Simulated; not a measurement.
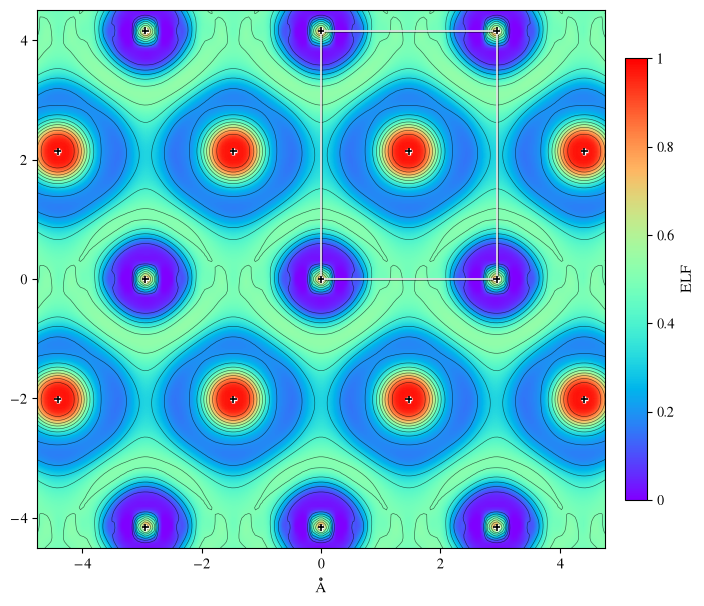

The ELF on a plane through atoms (crosses mark nuclei in the plane).

All numbers below come from DFT PBE, scalar-relativistic, plane waves, PAW.

Candidates:
A. Al2Cu, a = 2.88 Å, b = 4.12 Å, c = 4.12 Å, α = 90.00°, β = 90.00°, γ = 90.00°. Space group Pmm2; a point of a scan over the structure, not its minimum; a cell that goes back to a database of computed crystals (as listed there, or changed since), not necessarily the ambient phase; not relaxed (largest force 1.2 eV/Å); computed without spin polarisation; PAW files of the earlier set (soft_1).
B. AlNi, a = 2.94 Å, b = 2.94 Å, c = 2.94 Å, α = 90.00°, β = 90.00°, γ = 90.00°. Space group P4mm; a point of a scan over the structure, not its minimum; changed on purpose from its base cell (mode 6 frozen in at -0.060 Å, equal normal strain along x, y and z +0.0167); not relaxed (largest force 0.4 eV/Å); computed pressure about −7 GPa in this cell; computed without spin polarisation; PAW files of the earlier set (soft_1).

### Which candidate gave the map?

Candidate B: AlNi on the (101̄) plane of the conventional cell, which holds Al and Ni. Al–Ni (2.50 Å): the ELF is about 0.40 at the midpoint. Al–Ni (2.60 Å): the ELF is about 0.40 at the midpoint.

Run times: of two timed runs behind this (PBE single point; inputs of 2 to 3 atoms), the shorter took 22 s of wall time and the longer 41 s, on 2 threads of Arm Neoverse N1. Launch command: `dft run input.yaml --threads 2 --pin off --max-ram 4096MiB --backend cpu --events-out ev --progress --plain --runs-dir out`. The hosts were shared, and the program was a development build.
